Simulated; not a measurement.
## Geometry relaxation of ZrSe2 (part 2 of 2)

ZrSe2 (P-3m1, 3 atoms in the cell); DFT, PBE, plane waves, PAW, Ueff = 20 eV on Zr d, no spin polarisation; cutoff 420 eV, 12×12×6 k-mesh, Gaussian smearing of 0.02 eV. The structure comes from a database or a generator, so it may or may not be a known phase. Some settings of this run were made unusual or wrong on purpose.

Geometry of the input (Å; fractional positions):
```
3.7601  0.0000  0.0000
-1.8800  3.2563  0.0000
0.0000  0.0000  6.7547
Zr 0.0000  0.0000  0.0000
Se 0.3333  0.6667  0.2320
Se 0.6667  0.3333  0.7680
```

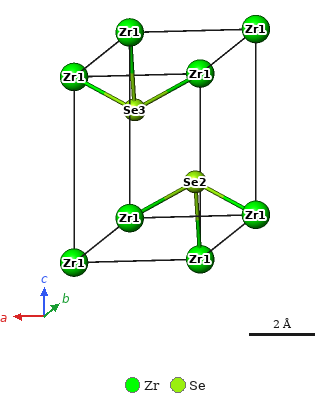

Figure 1. The geometry at step 3 of the log (ball-and-stick view of the cell of the calculation, seen at an oblique angle; atoms are numbered from 1 in the order of the input).

**Output, continued**
```
relax step   5: F+E_penalty+E_count = -15112.45210203 eV  Δ(F+E_penalty+E_count) = -1.010e-1 eV  max|allowed force component| = 2.700e-3 eV/Å  Δτ_max = 0.0360 Å  P = +7.021 GPa  Ω = 82.704 Å³  energy of the carried Pulay correction = +3.489e-18 eV  fix = [volume]  reactions: volume +7.021 GPa  (8 SCF iters, dr2 threshold 3.00e-7 eV, accepted)
Basis set: ecut = 420 eV, 1597 PW (Γ), exchange–correlation on 54×54×96 points (8 copies of the dense FFT grid, shifted against one another)
iter 1 solved again at ethr=1.28e-5 eV; its pass at ethr=3.10e-3 eV (dr2=5.63e-3 eV) is discarded
SCF iter   1: F=—  HF=-15112.465308 eV  |F-HF|=—  |Δ(HF+E_count)|=         —  Δρ=2.39e-3  dr2=5.10e-3  ethr=1.28e-5  ⟨swp⟩=2.5  Hψ=20840  notcnv=0
preconditioner: auto → Resta (q_TF=auto, 2.456 Å⁻¹)  ε∞=3.9  [insulator: Δε(μ)=2.301 eV  Ē_g=9.520 eV  σ=0.020 eV  W_gap=1.00  n_scr=22 (ndim 8)  ℏωp=16.3 eV  f_vac=0.033  D(μ)=0.00/eV (n_scr^D=0)  ε∞_Penn≈3.9]
SCF iter   2: F=—  HF=-15112.465994 eV  |F-HF|=—  |Δ(HF+E_count)|=   6.86e-4  Δρ=1.42e-3  dr2=1.99e-3  ethr=1.16e-5  ⟨swp⟩=2.0  Hψ=3761  notcnv=0
SCF iter   3: F=—  HF=-15112.466935 eV  |F-HF|=—  |Δ(HF+E_count)|=   9.40e-4  Δρ=3.60e-4  dr2=1.57e-4  ethr=4.53e-6  ⟨swp⟩=3.1  Hψ=4749  notcnv=0
SCF iter   4: F=—  HF=-15112.467011 eV  |F-HF|=—  |Δ(HF+E_count)|=   7.59e-5  Δρ=1.13e-4  dr2=2.09e-5  ethr=3.57e-7  ⟨swp⟩=3.0  Hψ=5576  notcnv=0
SCF iter   5: F=—  HF=-15112.466996 eV  |F-HF|=—  |Δ(HF+E_count)|=   1.46e-5  Δρ=5.97e-5  dr2=2.65e-6  ethr=4.75e-8  ⟨swp⟩=2.9  Hψ=5135  notcnv=0
SCF iter   6: F=—  HF=-15112.466998 eV  |F-HF|=—  |Δ(HF+E_count)|=   1.63e-6  Δρ=1.89e-5  dr2=5.32e-7  ethr=6.03e-9  ⟨swp⟩=2.7  Hψ=5277  notcnv=0
SCF iter   7: F=-15112.466998 eV  HF=-15112.466998 eV  |F-HF|=6.70e-8  |Δ(HF+E_count)|=   4.23e-7  Δρ=7.06e-6  dr2=5.28e-8  ethr=6.82e-10  ⟨swp⟩=8.7  Hψ=15251  notcnv=0
SCF 6 converged in 7 iterations: F = -15112.466998 eV  dr2 = 5.28e-8
relax step   6: F+E_penalty+E_count = -15112.46699816 eV  Δ(F+E_penalty+E_count) = -1.490e-2 eV  max|allowed force component| = 3.012e-2 eV/Å  Δτ_max = 0.0166 Å  P = +6.337 GPa  Ω = 82.704 Å³  energy of the carried Pulay correction = -5.233e-18 eV  fix = [volume]  reactions: volume +6.337 GPa  (7 SCF iters, dr2 threshold 3.00e-7 eV, accepted)
iter 1 solved again at ethr=3.68e-8 eV; its pass at ethr=3.10e-3 eV (dr2=1.62e-5 eV) is discarded
SCF iter   1: F=—  HF=-15112.467085 eV  |F-HF|=—  |Δ(HF+E_count)|=         —  Δρ=1.25e-4  dr2=1.26e-5  ethr=3.68e-8  ⟨swp⟩=3.0  Hψ=17647  notcnv=0
preconditioner: auto → Resta (q_TF=auto, 2.456 Å⁻¹)  ε∞=3.9  [insulator: Δε(μ)=2.266 eV  Ē_g=9.511 eV  σ=0.020 eV  W_gap=1.00  n_scr=22 (ndim 8)  ℏωp=16.3 eV  f_vac=0.033  D(μ)=0.00/eV (n_scr^D=0)  ε∞_Penn≈3.9]
SCF iter   2: F=—  HF=-15112.467083 eV  |F-HF|=—  |Δ(HF+E_count)|=   1.81e-6  Δρ=6.66e-5  dr2=3.76e-6  ethr=2.86e-8  ⟨swp⟩=2.0  Hψ=3249  notcnv=0
SCF iter   3: F=—  HF=-15112.467084 eV  |F-HF|=—  |Δ(HF+E_count)|=   1.24e-6  Δρ=1.95e-5  dr2=4.76e-7  ethr=8.55e-9  ⟨swp⟩=3.0  Hψ=6540  notcnv=0
SCF iter   4: F=—  HF=-15112.467085 eV  |F-HF|=—  |Δ(HF+E_count)|=   4.79e-7  Δρ=9.23e-6  dr2=9.51e-8  ethr=1.08e-9  ⟨swp⟩=3.0  Hψ=5140  notcnv=0
SCF iter   5: F=-15112.467085 eV  HF=-15112.467085 eV  |F-HF|=3.26e-9  |Δ(HF+E_count)|=   1.90e-8  Δρ=5.37e-6  dr2=2.52e-8  ethr=1.29e-10  ⟨swp⟩=7.2  Hψ=14357  notcnv=0
SCF 7 converged in 5 iterations: F = -15112.467085 eV  dr2 = 2.52e-8
relax step   7: F+E_penalty+E_count = -15112.46708453 eV  Δ(F+E_penalty+E_count) = -8.637e-5 eV  max|allowed force component| = 1.527e-2 eV/Å  Δτ_max = 0.0018 Å  P = +6.362 GPa  Ω = 82.704 Å³  energy of the carried Pulay correction = +1.047e-17 eV  fix = [volume]  reactions: volume +6.362 GPa  (5 SCF iters, dr2 threshold 5.67e-8 eV, accepted)
Basis set: ecut = 420 eV, 1585 PW (Γ), exchange–correlation on 54×54×96 points (8 copies of the dense FFT grid, shifted against one another)
iter 1 solved again at ethr=2.55e-8 eV; its pass at ethr=3.10e-3 eV (dr2=1.12e-5 eV) is discarded
SCF iter   1: F=—  HF=-15112.467112 eV  |F-HF|=—  |Δ(HF+E_count)|=         —  Δρ=1.26e-4  dr2=9.12e-6  ethr=2.55e-8  ⟨swp⟩=2.9  Hψ=16435  notcnv=0
preconditioner: auto → Resta (q_TF=auto, 2.456 Å⁻¹)  ε∞=3.9  [insulator: Δε(μ)=2.269 eV  Ē_g=9.515 eV  σ=0.020 eV  W_gap=1.00  n_scr=22 (ndim 8)  ℏωp=16.3 eV  f_vac=0.034  D(μ)=0.00/eV (n_scr^D=0)  ε∞_Penn≈3.9]
SCF iter   2: F=—  HF=-15112.467110 eV  |F-HF|=—  |Δ(HF+E_count)|=   2.10e-6  Δρ=6.54e-5  dr2=2.81e-6  ethr=2.07e-8  ⟨swp⟩=2.0  Hψ=3273  notcnv=0
SCF iter   3: F=—  HF=-15112.467110 eV  |F-HF|=—  |Δ(HF+E_count)|=   4.03e-7  Δρ=1.77e-5  dr2=4.64e-7  ethr=6.39e-9  ⟨swp⟩=2.0  Hψ=4802  notcnv=0
SCF iter   4: F=—  HF=-15112.467110 eV  |F-HF|=—  |Δ(HF+E_count)|=   2.42e-7  Δρ=9.84e-6  dr2=1.16e-7  ethr=1.06e-9  ⟨swp⟩=2.9  Hψ=5072  notcnv=0
SCF iter   5: F=—  HF=-15112.467110 eV  |F-HF|=—  |Δ(HF+E_count)|=   1.56e-8  Δρ=5.74e-6  dr2=2.82e-8  ethr=2.65e-10  ⟨swp⟩=2.8  Hψ=5105  notcnv=0
SCF iter   6: F=-15112.467110 eV  HF=-15112.467110 eV  |F-HF|=9.06e-9  |Δ(HF+E_count)|=   6.23e-9  Δρ=3.39e-6  dr2=1.02e-8  ethr=3.31e-11  ⟨swp⟩=7.1  Hψ=14732  notcnv=0
SCF 8 converged in 6 iterations: F = -15112.467110 eV  dr2 = 1.02e-8
relax step   8: F+E_penalty+E_count = -15112.46711046 eV  Δ(F+E_penalty+E_count) = -2.593e-5 eV  max|allowed force component| = 3.334e-4 eV/Å  Δτ_max = 0.0020 Å  P = +6.399 GPa  Ω = 82.704 Å³  energy of the carried Pulay correction = +3.489e-18 eV  fix = [volume]  reactions: volume +6.399 GPa  (6 SCF iters, dr2 threshold 1.46e-8 eV, accepted)
Basis set: ecut = 420 eV, 1585 PW (Γ), exchange–correlation on 60×60×80 points (8 copies of the dense FFT grid, shifted against one another)
Initial wavefunctions: pseudopotential atomic-orbital guess (no wavefunctions were taken with the density)
iter 1 solved again at ethr=1.88e-7 eV; its pass at ethr=3.10e-3 eV (dr2=8.27e-5 eV) is discarded
SCF iter   1: F=—  HF=-15112.458930 eV  |F-HF|=—  |Δ(HF+E_count)|=         —  Δρ=1.06e-3  dr2=2.55e-5  ethr=1.88e-7  ⟨swp⟩=3.5  Hψ=17299  notcnv=0
preconditioner: auto → Resta (q_TF=auto, 2.456 Å⁻¹)  ε∞=3.9  [insulator: Δε(μ)=2.273 eV  Ē_g=9.516 eV  σ=0.020 eV  W_gap=1.00  n_scr=22 (ndim 8)  ℏωp=16.3 eV  f_vac=0.034  D(μ)=0.00/eV (n_scr^D=0)  ε∞_Penn≈3.9]
SCF iter   2: F=—  HF=-15112.466666 eV  |F-HF|=—  |Δ(HF+E_count)|=   7.74e-3  Δρ=5.35e-4  dr2=6.33e-6  ethr=5.79e-8  ⟨swp⟩=3.6  Hψ=5389  notcnv=0
SCF iter   3: F=—  HF=-15112.469249 eV  |F-HF|=—  |Δ(HF+E_count)|=   2.58e-3  Δρ=9.43e-5  dr2=3.87e-7  ethr=1.44e-8  ⟨swp⟩=2.2  Hψ=3518  notcnv=0
SCF iter   4: F=—  HF=-15112.469329 eV  |F-HF|=—  |Δ(HF+E_count)|=   7.99e-5  Δρ=1.26e-5  dr2=1.39e-7  ethr=8.80e-10  ⟨swp⟩=2.5  Hψ=4882  notcnv=0
SCF iter   5: F=—  HF=-15112.469330 eV  |F-HF|=—  |Δ(HF+E_count)|=   6.81e-7  Δρ=6.02e-6  dr2=5.32e-8  ethr=3.16e-10  ⟨swp⟩=2.1  Hψ=3828  notcnv=0
SCF iter   6: F=—  HF=-15112.469330 eV  |F-HF|=—  |Δ(HF+E_count)|=   8.69e-8  Δρ=1.59e-6  dr2=2.20e-9  ethr=1.21e-10  ⟨swp⟩=3.0  Hψ=5340  notcnv=0
SCF iter   7: F=—  HF=-15112.469330 eV  |F-HF|=—  |Δ(HF+E_count)|=  4.27e-10  Δρ=4.97e-7  dr2=3.68e-10  ethr=4.99e-12  ⟨swp⟩=2.0  Hψ=3515  notcnv=0
SCF iter   8: F=-15112.469330 eV  HF=-15112.469330 eV  |F-HF|=2.18e-11  |Δ(HF+E_count)|=  4.58e-10  Δρ=1.52e-7  dr2=3.89e-11  ethr=1.00e-12  ⟨swp⟩=5.9  Hψ=10524  notcnv=0
SCF 9 converged in 8 iterations: F = -15112.469330 eV  dr2 = 3.89e-11
relax step   9: F+E_penalty+E_count = -15112.46933002 eV  Δ(F+E_penalty+E_count) = -2.220e-3 eV  max|allowed force component| = 7.273e-4 eV/Å  Δτ_max = 0.0000 Å  P = +6.433 GPa  Ω = 82.704 Å³  fix = [volume]  reactions: volume +6.433 GPa  stress off target by 4.96e-2 GPa on what of the cell is left free  SCF on the basis re-selected at this cell (its energy is not comparable with the rows above)  (8 SCF iters)
basis re-selected at this cell: Δ(F+E_penalty+E_count) = -2.220e-3 eV, ΔP = +0.034 GPa vs the last step (what re-selecting the basis moved, of the pressure what is left beyond the Pulay correction that the steps carried, after the strain that the cell walked since its last selection, with what the two solves' SCF thresholds leave and, on support functions, any second-order correction that the steps lacked; it is no measure of the basis error at this ecutwfc). The dense FFT grid was sized anew with the basis: this SCF ran on 30×30×40 points, the steps before it on 27×27×48, so part of this shift can come from that change (see relax.cell in the input reference). This SCF's stress stands 4.96e-2 GPa from its target on what of the cell is left free (relax.cell.stress_tol is 1.00e-1 GPa) and its largest allowed force component is 7.27e-4 eV/Å (relax.f_tol is 1.00e-2 eV/Å): within both
SCF converged after 8 iterations
Free energy (F): -15112.469330 eV
Harris-Foulkes:  -15112.469330 eV  (|F-HF|=2.18e-11)
Internal energy: -15112.469330 eV  (E = F + TS)
E sigma→0 (E₀):  -15112.469330 eV
Fermi energy:    10.713780 eV
--- Per-component energies (eV) ---
  E_band       = -905.723215
  E_kinetic    = 564.569052
  E_local      = -5775.020443  (includes V_loc(G=0)·N_el)
  E_nonlocal   = -1119.983263
  E_hartree    = 2720.797213
  E_xc         = -370.669993
  E_vxc        = -387.568777  (∫ρ·V_xc dr)
  E_hubbard    = 9.231181  (on-site DFT+U / exact-exchange correction)
  E_vhub       = 5.839894  (the Hubbard potential's part of the band-sum identity)
  E_paw        = -6771.612312  (= ΣΔE_a)
  E_vpaw       = 364.846717  (= ΣTr[D̂ρ^β])
  E_aug_tail   = -0.001157  (compensation charges beyond the density's cutoff)
  E_ewald      = -4369.779608
  E_smearing   = -0.000000  (= −TS)
  E_closure    = -0.000000  (closes the sum)
  Σ components = -15112.469330   (vs F -15112.469330, Δ=0.00e0)
--- Forces (eV/Å), atoms counted from 1 ---
  atom   1  Zr     0.00000000     0.00000000     0.00000000
  atom   2  Se     0.00000000     0.00000000    -0.00072734
  atom   3  Se    -0.00000000    -0.00000000     0.00072734
  max |Σ_I F_I| component: 4.63e-18 eV/Å
--- Stress (GPa, compression-positive) ---
        6.457401       0.000000       0.000000
        0.000000       6.457401      -0.000000
        0.000000      -0.000000       6.382999
  P = ⅓ Tr σ = 6.4326 GPa (64.326 kbar)
--- Band table (eV; the first three rows and the last of 100) ---
  k-point 0: bands = ["-45.3363", "-37.3102", "-37.3102", "-37.3091", "-37.3091", "-37.2815", "-37.2815", "-37.2813", "-37.2813", "-37.2712", "-37.2702", "-23.0975", "-22.9989", "-22.9989", "-4.1194", "-2.4926", "5.2144", "6.7513", "6.7513", "8.2765", "8.2765", "9.5796", "11.8480", "12.2400", "12.6671", "12.6671", "15.7379"]
  k-point 1: bands = ["-45.3353", "-37.3102", "-37.3102", "-37.3091", "-37.3091", "-37.2818", "-37.2818", "-37.2810", "-37.2810", "-37.2711", "-37.2702", "-23.0975", "-22.9989", "-22.9989", "-4.0312", "-2.6207", "5.4193", "6.8029", "6.8029", "8.1775", "8.1775", "8.9429", "12.3278", "12.5513", "12.8006", "12.8006", "15.7225"]
  k-point 2: bands = ["-45.3327", "-37.3103", "-37.3103", "-37.3090", "-37.3090", "-37.2821", "-37.2821", "-37.2806", "-37.2806", "-37.2710", "-37.2703", "-23.0977", "-22.9989", "-22.9989", "-3.7784", "-2.9541", "5.9822", "6.9315", "6.9315", "7.8622", "7.9581", "7.9581", "12.8150", "13.1099", "13.1099", "13.4085", "15.6256"]
  k-point 99: bands = ["-45.3350", "-37.3103", "-37.3097", "-37.3097", "-37.3096", "-37.2824", "-37.2818", "-37.2818", "-37.2809", "-37.2707", "-37.2707", "-23.0895", "-23.0234", "-23.0234", "-2.6775", "-2.6775", "5.2504", "5.5026", "5.5026", "5.9913", "8.0194", "8.0194", "13.0144", "13.0144", "15.2871", "15.2871", "15.5037"]
Occupation matrices written to [file]
--- Relaxed structure (8 steps of the walk, 8 accepted, 1 SCFs on fresh bases) ---
  F+E_penalty+E_count = -15112.46933002 eV   max|allowed force component| = 7.273e-4 eV/Å   (the final SCF, on the basis selected at the relaxed cell)
  cell:  # Å, volume = 82.7038 Å³
    - [4.181917504935196, -3.21062264994959e-11, 7.045029031825255e-18]
    - [-2.0909587524397932, 3.621646795820769, -1.409005806383787e-17]
    - [1.2655948870166913e-17, -2.1920746461900327e-17, 5.4606464219611555]
  atoms:
    - { symbol: Zr, position: [4.525354414687266e-34, 2.2702922227071036e-34, -3.4242283316008524e-19] }
    - { symbol: Se, position: [0.3333333333333332, 0.6666666666666664, 0.2755808099067204] }
    - { symbol: Se, position: [0.6666666666666666, 0.33333333333333326, 0.7244191900932795] }
```

**Trajectory as extended XYZ (Å, eV, eV/Å), 9 frames, from step=1 to step=9**
```
3
Lattice="3.7601 0.0000 0.0000 -1.8800 3.2563 0.0000 0.0000 0.0000 6.7547" Properties=species:S:1:pos:R:3:forces:R:3 step=1 energy=-15111.35872 pressure_GPa=19.28
Zr    0.0000    0.0000    0.0000    0.0000   0.0000   0.0000
Se    0.0000    2.1709    1.5671    0.0000   0.0000   1.8652
Se    1.8800    1.0854    5.1876    0.0000   0.0000  -1.8652
3
Lattice="3.8147 0.0000 0.0000 -1.9073 3.3036 0.0000 0.0000 0.0000 6.5626" Properties=species:S:1:pos:R:3:forces:R:3 step=2 energy=-15111.85948 pressure_GPa=10.17
Zr    0.0000    0.0000    0.0000    0.0000   0.0000   0.0000
Se    0.0000    2.2024    1.7163    0.0000   0.0000  -0.1758
Se    1.9073    1.1012    4.8463    0.0000   0.0000   0.1758
3
Lattice="3.9112 0.0000 0.0000 -1.9556 3.3872 0.0000 0.0000 0.0000 6.2428" Properties=species:S:1:pos:R:3:forces:R:3 step=3 energy=-15112.15356 pressure_GPa=9.74
Zr    0.0000    0.0000    0.0000    0.0000   0.0000   0.0000
Se    0.0000    2.2581    1.6424    0.0000   0.0000   0.1028
Se    1.9556    1.1291    4.6004    0.0000   0.0000  -0.1028
3
Lattice="4.0126 0.0000 0.0000 -2.0063 3.4750 0.0000 0.0000 0.0000 5.9311" Properties=species:S:1:pos:R:3:forces:R:3 step=4 energy=-15112.35108 pressure_GPa=8.38
Zr    0.0000    0.0000    0.0000    0.0000   0.0000   0.0000
Se    0.0000    2.3167    1.5917    0.0000   0.0000   0.0715
Se    2.0063    1.1583    4.3394    0.0000   0.0000  -0.0715
3
Lattice="4.1191 0.0000 0.0000 -2.0596 3.5673 0.0000 0.0000 0.0000 5.6284" Properties=species:S:1:pos:R:3:forces:R:3 step=5 energy=-15112.45210 pressure_GPa=7.02
Zr    0.0000    0.0000    0.0000    0.0000   0.0000   0.0000
Se    0.0000    2.3782    1.5405    0.0000   0.0000  -0.0027
Se    2.0596    1.1891    4.0880    0.0000   0.0000   0.0027
3
Lattice="4.1802 0.0000 0.0000 -2.0901 3.6202 0.0000 0.0000 0.0000 5.4650" Properties=species:S:1:pos:R:3:forces:R:3 step=6 energy=-15112.46700 pressure_GPa=6.34
Zr    0.0000    0.0000    0.0000    0.0000   0.0000   0.0000
Se    0.0000    2.4135    1.5092    0.0000   0.0000  -0.0301
Se    2.0901    1.2067    3.9559    0.0000   0.0000   0.0301
3
Lattice="4.1816 0.0000 0.0000 -2.0908 3.6214 0.0000 0.0000 0.0000 5.4615" Properties=species:S:1:pos:R:3:forces:R:3 step=7 energy=-15112.46709 pressure_GPa=6.36
Zr    0.0000    0.0000    0.0000    0.0000   0.0000   0.0000
Se    0.0000    2.4143    1.5067    0.0000   0.0000  -0.0153
Se    2.0908    1.2071    3.9547    0.0000   0.0000   0.0153
3
Lattice="4.1819 0.0000 0.0000 -2.0910 3.6216 0.0000 0.0000 0.0000 5.4606" Properties=species:S:1:pos:R:3:forces:R:3 step=8 energy=-15112.46711 pressure_GPa=6.40
Zr    0.0000    0.0000    0.0000    0.0000   0.0000   0.0000
Se    0.0000    2.4144    1.5048    0.0000   0.0000   0.0003
Se    2.0910    1.2072    3.9558    0.0000   0.0000  -0.0003
3
Lattice="4.1819 0.0000 0.0000 -2.0910 3.6216 0.0000 0.0000 0.0000 5.4606" Properties=species:S:1:pos:R:3:forces:R:3 step=9 energy=-15112.46933 pressure_GPa=6.43
Zr    0.0000    0.0000    0.0000    0.0000   0.0000   0.0000
Se    0.0000    2.4144    1.5048    0.0000   0.0000  -0.0007
Se    2.0910    1.2072    3.9558    0.0000   0.0000   0.0007
```

**What the run reported**

```json
{"quantity": "outcome", "value": "converged"}
{"quantity": "space group (tolerance 0.01 Å)", "value": "P-3m1 (164)"}
{"quantity": "electrons treated", "value": "44"}
{"quantity": "free energy", "value": "−15112.4693 eV"}
{"quantity": "Fermi energy", "value": "10.714 eV"}
{"quantity": "gap on the k-point mesh", "value": "2.27 eV"}
{"quantity": "pressure", "value": "6.43 GPa"}
{"quantity": "final volume", "value": "82.70 Å³"}
{"quantity": "largest force (length of the vector) at the end", "value": "0.001 eV/Å"}
{"quantity": "final cell", "value": "a = 4.182 Å, b = 4.182 Å, c = 5.461 Å, α = 90.00°, β = 90.00°, γ = 120.00°"}
{"quantity": "hardware", "value": "1 thread of Intel Xeon (Granite Rapids), 192 GiB of memory available, shared host"}
{"quantity": "wall time", "value": "91 s"}
{"quantity": "peak memory", "value": "0.67 GiB"}
```

**What went wrong**

A setting was made wrong on purpose: an enormous or negative U (`hamiltonian.hubbard`). Such a U lies far outside the physical range. The program still converged; that alone doesn't make its numbers results for the intended system.
